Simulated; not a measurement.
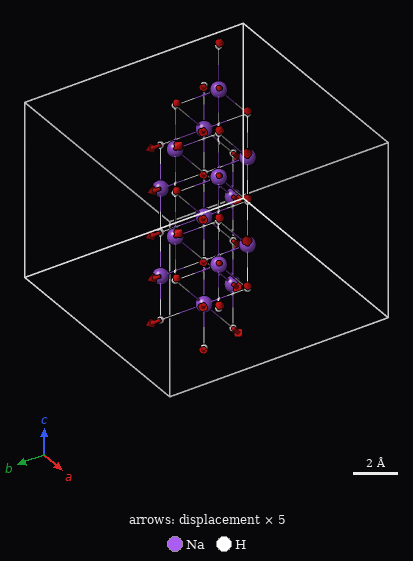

This is a relaxation of a wire of composition NaH. The starting structure is drawn; red arrows show the displacements (the part carried along by the change of the cell is left out), 5 times their true length.

The picture is a ball-and-stick view of the 2 repeat of the cell, with the vacuum cut short, seen from a free direction.

Case: wire along [0 0 1], 12 atoms a period.

Level of theory: DFT PBE, scalar-relativistic, plane waves, PAW.

The input:
```yaml
crystal:
  lattice:
    - [13.8, 0.0, 0.0]
    - [0.0, 14.1, 0.0]
    - [0.0, 0.0, 4.832080635]
  atoms:
    - { symbol: Na, position: [0.5, 0.5, 0.0] }
    - { symbol: H, position: [0.3249246147, 0.5, 0.0] }
    - { symbol: H, position: [0.6750753853, 0.5, 0.0] }
    - { symbol: Na, position: [0.5, 0.3286496229, 0.5] }
    - { symbol: Na, position: [0.5, 0.6713503771, 0.5] }
    - { symbol: H, position: [0.3249246147, 0.3286496229, 0.5] }
    - { symbol: Na, position: [0.3249246147, 0.5, 0.5] }
    - { symbol: Na, position: [0.6750753853, 0.5, 0.5] }
    - { symbol: H, position: [0.5, 0.5, 0.5] }
    - { symbol: Na, position: [0.3249246147, 0.3286496229, 0.0] }
    - { symbol: H, position: [0.5, 0.3286496229, 0.0] }
    - { symbol: H, position: [0.5, 0.6713503771, 0.0] }
basis:
  ecutwfc: 420
kpoints:
  mp_grid: { grid: [1, 1, 7] }
hamiltonian:
  xc: pbe
scf:
  occupations: { method: gaussian, width: 0.05 }
output:
  forces: true
  stress: true
  eigenvalues: true
  populations: true
  write_density: true
  write_potential: true
  elf: true
  volumetric_format: npy
relax:
  adjacent_minimum: "off"
  f_tol: 0.02
  max_steps: 45
  cell: { fix: [a, b, alpha, beta, gamma], stress_tol: 0.03 }
```

Command:
```bash
dft run input.yaml --threads 4 --pin off --max-ram 9216MiB --backend cpu --events-out ev --progress --plain --runs-dir out
```

### What did the optimiser do to the structure, and how much energy did it gain?

Over 5 accepted moves (6 points after the start) the energy falls by 0.624 eV per cell of the calculation. The largest force component goes from 0.32 to 0.0033 eV/Å. At 1 point the geometry stayed and the basis and grid were re-selected for the new cell (energy shift of 5.2 meV per cell of the calculation at most each time). The largest moves relative to the structure's centre, 0.18 Å, are those of H3 and H12. By element the largest moves are H 0.18 Å, Na 0.16 Å. Along the periodic axis the drawn cell goes c 9.664 → 8.608 Å (−10.9 %). Near-neighbour distances that change, for instance: H2–Na7 2.416 → 2.153 Å, Na4–Na10 3.417 → 3.171 Å, Na1–H11 2.416 → 2.584 Å, Na4–H9 2.416 → 2.572 Å. Among the angles between lasting bonds that change: Na10–H6–Na10 180.0° → 176.6°, H6–Na10–H6 180.0° → 176.6°. Cost: 53 s on 4 threads of Intel(R) Xeon(R) Platinum 8259CL CPU @ 2.50GHz (Skylake/Cascade Lake), with other jobs on the host, peak memory 1.3 GiB.
